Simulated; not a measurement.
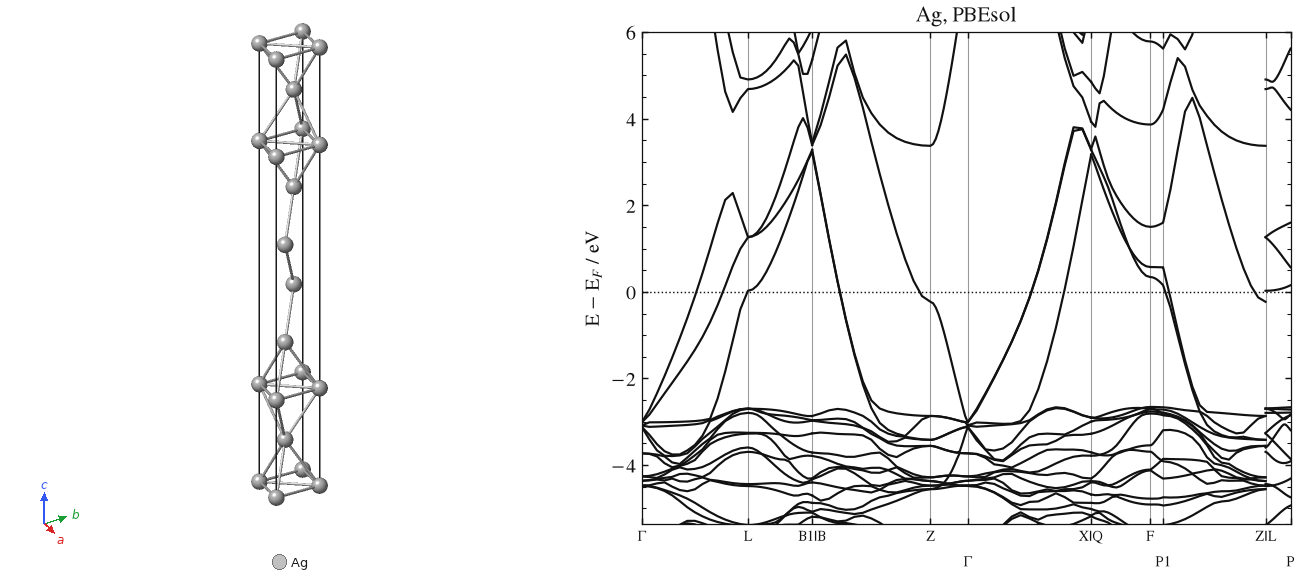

Band structure, beside the structure. Energies are counted from the Fermi level.

The input:

```yaml
crystal:
  lattice:
    - [1.4730471633, 0.8504641763, 7.20465]
    - [-1.4730471633, 0.8504641763, 7.20465]
    - [0.0, -1.7009283525, 7.20465]
  atoms:
    - { symbol: Ag, position: [0.222281, 0.222281, 0.222281] }
    - { symbol: Ag, position: [0.777719, 0.777719, 0.777719] }
    - { symbol: Ag, position: [0.0, 0.0, 0.0] }
hamiltonian:
  xc: pbesol
  pseudopotentials: { kind: paw }
kpoints:
  mp_grid: { grid: [10, 10, 10] }
  band_path:
    path:
      - [[0.0, 0.0, 0.0], [0.5, 0.0, 0.0], [0.5, 0.1759562239, -0.1759562239]]
      - [[0.8240437761, 0.5, 0.1759562239], [0.5, 0.5, 0.5], [0.0, 0.0, 0.0], [0.337978112, 0.0, -0.337978112]]
      - [[0.662021888, 0.337978112, 0.0], [0.5, 0.5, 0.0], [0.662021888, 0.662021888, 0.1759562239], [0.5, 0.5, 0.5]]
      - [[0.5, 0.0, 0.0], [0.8240437761, 0.337978112, 0.337978112]]
    npoints: 14
scf:
  occupations: { method: fermi_dirac, width: 0.05 }
  n_extra_bands: 7
output:
  forces: true
  stress: true
  eigenvalues: true
  fatbands: true
```

System: Ag, space group R-3m (No. 166), 3 atoms in the primitive cell.

Computed with an electronic-structure code: PBEsol, built-in PAW, no spin polarisation, no spin-orbit coupling, 10×10×10 k mesh, 420 eV cutoff, Fermi-Dirac smearing of 0.05 eV.

Question: Is there a gap at the Fermi level?

Answer: A metal: 3 bands cross the Fermi level along this path.

Question: Which levels at Z lie nearest to the Fermi level?

Answer: At Z the nearest levels lie 0.23 eV below and 3.38 eV above the Fermi level.

The PAW data sets were made with another functional. The k mesh is thin for a metal, so its Fermi level is uncertain. The cell is at −7 GPa in this functional. This isn't the form of Ag at room conditions, which is fcc. In reduced coordinates of the cell that was run, L is (0.5, 0, 0), B1 is (0.5, 0.176, −0.176), B is (0.824, 0.5, 0.176), Z is (0.5, 0.5, 0.5), X is (0.338, 0, −0.338), Q is (0.662, 0.338, 0), F is (0.5, 0.5, 0), P1 is (0.662, 0.662, 0.176) and P is (0.824, 0.338, 0.338).

Cost: the PBEsol band structure behind this (3 atoms in its input) needed 11 s of wall time on 2 threads of Arm Neoverse V1, with a peak memory of 0.42 GiB. The command was `dft run input.yaml --threads 2 --pin off --max-ram 5632MiB --backend cpu --events-out ev --progress --plain --runs-dir out`. The host was shared, so the time is rough. The program was a development build.
